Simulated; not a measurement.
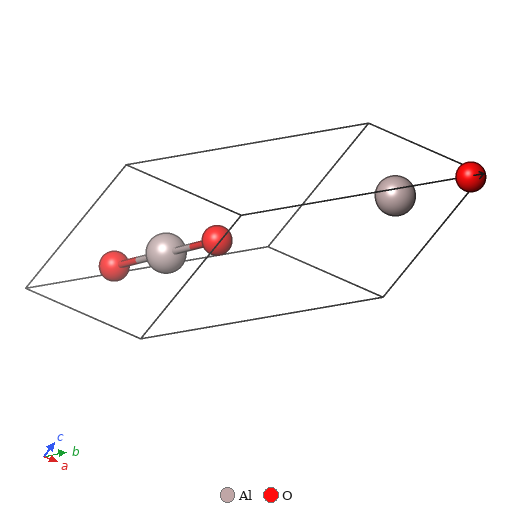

System: Al₂O₃, space group R3m (No. 160). The picture shows the cell.

Starting cell:
```yaml
crystal:
  lattice:
    - [1.49411, 0.86262, 5.71797]
    - [-1.49411, 0.86262, 5.71797]
    - [0.00000, -1.72524, 5.71797]
  atoms:
    - { symbol: Al, position: [0.80702, 0.80702, 0.80702] }
    - { symbol: Al, position: [0.30666, 0.30666, 0.30666] }
    - { symbol: O, position: [0.97186, 0.97186, 0.97186] }
    - { symbol: O, position: [0.41789, 0.41789, 0.41789] }
    - { symbol: O, position: [0.19357, 0.19357, 0.19357] }
```

Calculation: one atom of a crystal moved over a plane, all else fixed, by plane-wave density functional theory with PAW datasets, free energies less that of the undisturbed cell. Level: LDA, no spin polarisation.

- wave cutoff: 420 eV
- k mesh: 12×12×12
- occupations: Gaussian
- smearing width: 0.05 eV
- k shift: (0, 0, 0) (mesh steps)
- start: relaxed
- moved atom: 1
- direction 1: (0.7071, 0.7071, 0) (Cartesian unit vector)
- direction 2: (0, 0, 1) (Cartesian unit vector)

Predict the map of the energy change over displacement d2 and displacement d1. The grid: displacement d2 −0.2, −0.1, 0, 0.1, 0.2 Å; displacement d1 −0.2, −0.1, 0, 0.1, 0.2 Å.

At the origin the energy is lower than all eight neighbouring grid points, so a minimum lies at or close to the given structure. The energy change is least, 0.0000 eV/cell, at displacement d2 of 0 Å and displacement d1 of 0 Å, and largest, 0.6708 eV/cell, at displacement d2 of 0.2 Å and displacement d1 of −0.2 Å. Near the origin the softest direction lies along displacement d1; the curvature across the valley is 2.8 times that along it.

Energy change (eV/cell); rows displacement d1 (Å), columns displacement d2 (Å):
|  | −0.2 | −0.1 | 0 | 0.1 | 0.2 |
| --- | --- | --- | --- | --- | --- |
| −0.2 | 0.6085 | 0.2694 | 0.1686 | 0.3068 | 0.6708 |
| −0.1 | 0.4848 | 0.1503 | 0.0401 | 0.1543 | 0.4803 |
| 0 | 0.4417 | 0.1109 | 0.0000 | 0.1088 | 0.4251 |
| 0.1 | 0.4910 | 0.1530 | 0.0394 | 0.1501 | 0.4726 |
| 0.2 | 0.6601 | 0.2919 | 0.1625 | 0.2721 | 0.6070 |

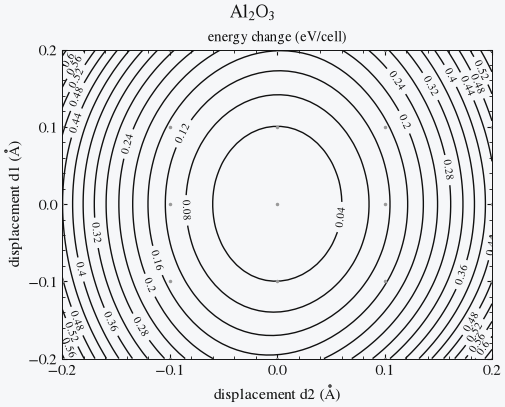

Cost: 25 of the runs behind this (LDA single point; inputs of 5 atoms) took 2.3 to 29 s of wall time each (median 19 s), on 2 threads of Intel Xeon at 2.5 GHz (Skylake/Cascade Lake) or virtual AMD Turin (Zen 5). Launch command: `dft run input.yaml --threads 2 --pin off --max-ram 5120MiB --backend cpu --events-out ev --progress --plain --runs-dir out`. The hosts were shared, and the program was a development build.
